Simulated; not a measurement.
System: GaP, space group F-43m (No. 216), 2 atoms in the cell.

```
Ga P
1.0
     0.00000    2.75304    2.75304
     2.75304    0.00000    2.75304
     2.75304    2.75304    0.00000
Ga P
1 1
Cartesian
  0.0000 0.0000 0.0000
  4.1296 4.1296 4.1296
```

Method: DFT PBE, scalar-relativistic, plane waves, PAW, no spin polarisation, 8×8×8 k mesh, 420 eV cutoff.

What does the optical spectrum look like?

The smallest direct gap is 1.58 eV; Im ε reaches a twentieth of its peak at about 2.4 eV, so absorption builds up slowly above the gap. The most prominent peaks of Im ε lie at 4.4 eV (41). All three diagonal components agree, so the response is isotropic. It absorbs visible light at this level: direct transitions start below the visible range, in the infrared (semilocal gaps are too small, so the true onset lies higher).

Independent particles: no excitons or local fields. Re ε holds only the bands summed; completed, the static electronic values are 11.14.

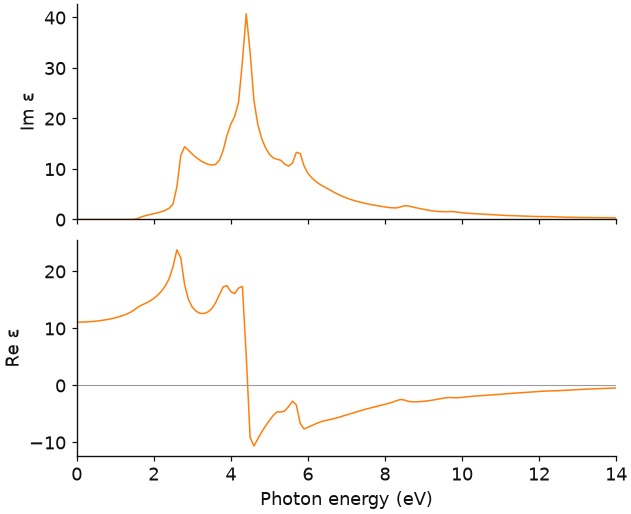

Imaginary and real parts of the dielectric function from interband transitions, 14×14×14 mesh, 0.1 eV broadening.

Timing: the PBE single point behind this (2 atoms in its input) took 27 s of wall time on one thread of Intel Xeon Platinum 8259CL (Skylake/Cascade Lake), with a peak memory of 0.68 GiB. The host was shared, so the time is rough. The program was a development build.
